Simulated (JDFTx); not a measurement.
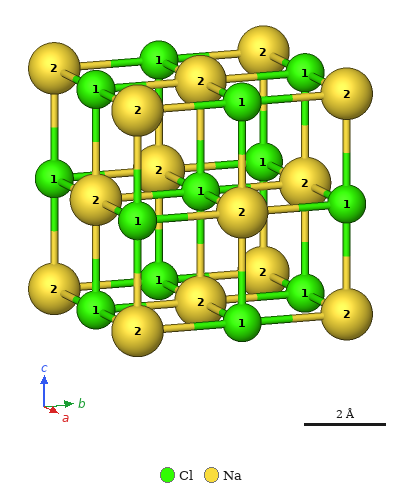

**Figure 1.** The structure (ball-and-stick view of the cell 4 times as large as that of the calculation, set on its symmetry axes, seen slightly off an axis; atoms are numbered from 1 in the order of the input). Near neighbours in the crystal (not all of them lie inside the picture): Cl has 6 Na at 2.79 Å; Na has 6 Cl at 2.79 Å.

Electronic-structure run, with input and output: NaCl

NaCl (Fm-3m, 2 atoms in the cell), computed with Kohn-Sham DFT of a periodic cell, TASK, SG15-PBE-1.2, no spin polarisation (JDFTx 1.7.0 (patched build)).

The structure derives from a Materials Project entry.

### Log
```
*************** JDFTx 1.7.0 (patched build) ***************

Input parsed successfully to the following command list (including defaults):
[... the input with its defaults ...]

---------- Initializing the Grid ----------
R =
[            0      5.28001      5.28001  ]
[      5.28001            0      5.28001  ]
[      5.28001      5.28001            0  ]
unit cell volume = 294.398
G =
[  -0.594997   0.594997   0.594997  ]
[   0.594997  -0.594997   0.594997  ]
[   0.594997   0.594997  -0.594997  ]
Minimum fftbox size, Smin = [  64  64  64  ]
Chosen fftbox size, S = [  64  64  64  ]

---------- Initializing tighter grid for wavefunction operations ----------
R =
[            0      5.28001      5.28001  ]
[      5.28001            0      5.28001  ]
[      5.28001      5.28001            0  ]
unit cell volume = 294.398
G =
[  -0.594997   0.594997   0.594997  ]
[   0.594997  -0.594997   0.594997  ]
[   0.594997   0.594997  -0.594997  ]
Minimum fftbox size, Smin = [  44  44  44  ]
Chosen fftbox size, S = [  48  48  48  ]

---------- Exchange Correlation functional ----------
Initialized LibXC exchange functional 'TASK exchange of Aschebrock and Kuemmel'
Initialized LibXC correlation functional 'Perdew & Wang'

---------- Setting up pseudopotentials ----------
Width of ionic core gaussian charges (only for fluid interactions / plotting) set to 0

Reading pseudopotential file 'pseudo/Cl.upf':
  'Cl' pseudopotential, 'PBE' functional
  Generated using ONCVPSP code by D. R. Hamann
  7 valence electrons, 0 orbitals, 4 projectors, 602 radial grid points, with lMax = 1
  Core radius for overlap checks: 2.06 bohrs.

Reading pseudopotential file 'pseudo/Na.upf':
  'Na' pseudopotential, 'PBE' functional
  Generated using ONCVPSP code by D. R. Hamann
  9 valence electrons, 0 orbitals, 4 projectors, 602 radial grid points, with lMax = 1
  Core radius for overlap checks: 2.01 bohrs.

Initialized 2 species with 2 total atoms.

Folded 50 k-points by 1x1x1 to 50 k-points.

---------- Setting up k-points, bands, fillings ----------
No reducable k-points.
Computing the number of bands and number of electrons
Calculating initial fillings.
nElectrons:  16.000000   nBands: 14   nStates: 50

----- Setting up reduced wavefunction bases (one per k-point) -----
average nbasis = 3555.860 , ideal nbasis = 3557.290

---------- Setting up ewald sum ----------
Optimum gaussian width for ewald sums = 2.398091 bohr.
Real space sum over 1331 unit cells with max indices [  5  5  5  ]
Reciprocal space sum over 2197 terms with max indices [  6  6  6  ]

---------- Allocating electronic variables ----------
Reading n from file 'run.n' ... done
Reading tau from file 'run.tau' ... done
Initializing wave functions:  (No orbitals for LCAO)  bandwidth-limited random numbers

----------- Band structure minimization -------------
Minimization will be done independently for each quantum number.

---- Minimization of quantum number:     0  [ +0.0000000 +0.0000000 +0.0000000 ]  0.040000000 ----
BandDavidson: Iter:   0  Eband: +0.255958658756267
BandDavidson: Iter:   1  Eband: +0.059647480287723  dEband: -1.963112e-01
BandDavidson: Iter:   2  Eband: -0.026474262102380  dEband: -8.612174e-02
BandDavidson: Iter:   3  Eband: -0.048344250478071  dEband: -2.186999e-02
[... 708 lines of inner loops ...]
BandDavidson: Iter:  10  Eband: -0.041502186890300  dEband: -1.149396e-06
BandDavidson: Iter:  11  Eband: -0.041502492615111  dEband: -3.057248e-07
BandDavidson: Converged (dEband<1.000000e-06)
	FillingsUpdate:  mu: +0.100000000  nElectrons: 16.000000

Dumping 'bands.eigStats' ...
	eMin: -1.907419 at state 21 ( [ +0.083333 +0.083333 +0.083333 ] spin 0 )
	HOMO: +0.035221 at state 20 ( [ +0.000000 +0.000000 +0.000000 ] spin 0 )
	mu  : +0.100000
	LUMO: +0.349695 at state 20 ( [ +0.000000 +0.000000 +0.000000 ] spin 0 )
	eMax: +0.748023 at state 8 ( [ +0.500000 +0.083333 -0.416667 ] spin 0 )
	HOMO-LUMO gap: +0.314475
	Optical gap  : +0.314475 at state 20 ( [ +0.000000 +0.000000 +0.000000 ] spin 0 )
Done!
```

This output came from the following input.

### Input
```
lattice Face-Centered Cubic 10.5600285127
coords-type Lattice
ion Cl     0.5000000000     0.5000000000     0.5000000000 1
ion Na     0.0000000000     0.0000000000     0.0000000000 1

ion-species pseudo/Cl.upf
ion-species pseudo/Na.upf
elec-cutoff 40 320
elec-ex-corr mgga-x-task lda-c-pw
elec-smearing Fermi 0.0018374661
elec-n-bands 14
electronic-minimize nIterations 30 energyDiffThreshold 1e-06
davidson-band-ratio 1.3
forces-output-coords Cartesian
include path.kpoints
symmetries none
fix-electron-density run.$VAR

dump-name bands.$VAR
dump End Ecomponents EigStats BandEigs Kpoints Forces
```

### File path.kpoints
```
kpoint +0.0000000000 +0.0000000000 +0.0000000000 0.020000000000
kpoint +0.0714285714 +0.0000000000 +0.0714285714 0.020000000000
kpoint +0.1428571429 +0.0000000000 +0.1428571429 0.020000000000
kpoint +0.2142857143 +0.0000000000 +0.2142857143 0.020000000000
kpoint +0.2857142857 +0.0000000000 +0.2857142857 0.020000000000
kpoint +0.3571428571 +0.0000000000 +0.3571428571 0.020000000000
kpoint +0.4285714286 +0.0000000000 +0.4285714286 0.020000000000
kpoint +0.5000000000 +0.0000000000 +0.5000000000 0.020000000000
kpoint +0.5000000000 +0.0833333333 +0.5833333333 0.020000000000
kpoint +0.5000000000 +0.1666666667 +0.6666666667 0.020000000000
kpoint +0.5000000000 +0.2500000000 +0.7500000000 0.020000000000
kpoint +0.4375000000 +0.3125000000 +0.7500000000 0.020000000000
kpoint +0.3750000000 +0.3750000000 +0.7500000000 0.020000000000
kpoint +0.3281250000 +0.3281250000 +0.6562500000 0.020000000000
kpoint +0.2812500000 +0.2812500000 +0.5625000000 0.020000000000
kpoint +0.2343750000 +0.2343750000 +0.4687500000 0.020000000000
kpoint +0.1875000000 +0.1875000000 +0.3750000000 0.020000000000
kpoint +0.1406250000 +0.1406250000 +0.2812500000 0.020000000000
kpoint +0.0937500000 +0.0937500000 +0.1875000000 0.020000000000
kpoint +0.0468750000 +0.0468750000 +0.0937500000 0.020000000000
kpoint +0.0000000000 +0.0000000000 +0.0000000000 0.020000000000
kpoint +0.0833333333 +0.0833333333 +0.0833333333 0.020000000000
kpoint +0.1666666667 +0.1666666667 +0.1666666667 0.020000000000
kpoint +0.2500000000 +0.2500000000 +0.2500000000 0.020000000000
kpoint +0.3333333333 +0.3333333333 +0.3333333333 0.020000000000
kpoint +0.4166666667 +0.4166666667 +0.4166666667 0.020000000000
kpoint +0.5000000000 +0.5000000000 +0.5000000000 0.020000000000
kpoint +0.5250000000 +0.4500000000 +0.5250000000 0.020000000000
kpoint +0.5500000000 +0.4000000000 +0.5500000000 0.020000000000
kpoint +0.5750000000 +0.3500000000 +0.5750000000 0.020000000000
kpoint +0.6000000000 +0.3000000000 +0.6000000000 0.020000000000
kpoint +0.6250000000 +0.2500000000 +0.6250000000 0.020000000000
kpoint +0.5625000000 +0.2500000000 +0.6875000000 0.020000000000
kpoint +0.5000000000 +0.2500000000 +0.7500000000 0.020000000000
kpoint +0.5000000000 +0.2916666667 +0.7083333333 0.020000000000
kpoint +0.5000000000 +0.3333333333 +0.6666666667 0.020000000000
kpoint +0.5000000000 +0.3750000000 +0.6250000000 0.020000000000
kpoint +0.5000000000 +0.4166666667 +0.5833333333 0.020000000000
kpoint +0.5000000000 +0.4583333333 +0.5416666667 0.020000000000
kpoint +0.5000000000 +0.5000000000 +0.5000000000 0.020000000000
kpoint +0.4791666667 +0.4791666667 +0.5416666667 0.020000000000
kpoint +0.4583333333 +0.4583333333 +0.5833333333 0.020000000000
kpoint +0.4375000000 +0.4375000000 +0.6250000000 0.020000000000
kpoint +0.4166666667 +0.4166666667 +0.6666666667 0.020000000000
kpoint +0.3958333333 +0.3958333333 +0.7083333333 0.020000000000
kpoint +0.3750000000 +0.3750000000 +0.7500000000 0.020000000000
kpoint +0.6250000000 +0.2500000000 +0.6250000000 0.020000000000
kpoint +0.5833333333 +0.1666666667 +0.5833333333 0.020000000000
kpoint +0.5416666667 +0.0833333333 +0.5416666667 0.020000000000
kpoint +0.5000000000 +0.0000000000 +0.5000000000 0.020000000000
```

Run as:
```bash
jdftx -c 1 -i bands.in -o bands.out
```

### Summary

- outcome: converged
- space group (tolerance 0.01 Å): Fm-3m (225)
- electrons treated: 16
- gap on the band path: 8.56 eV
- hardware: 1 thread of Arm Neoverse V1, 24 GiB of memory available, shared host
- wall time: 2.8 min
- peak memory: 0.11 GiB

### Remarks

Points of doubt noted for this run: metagga forces on grid.
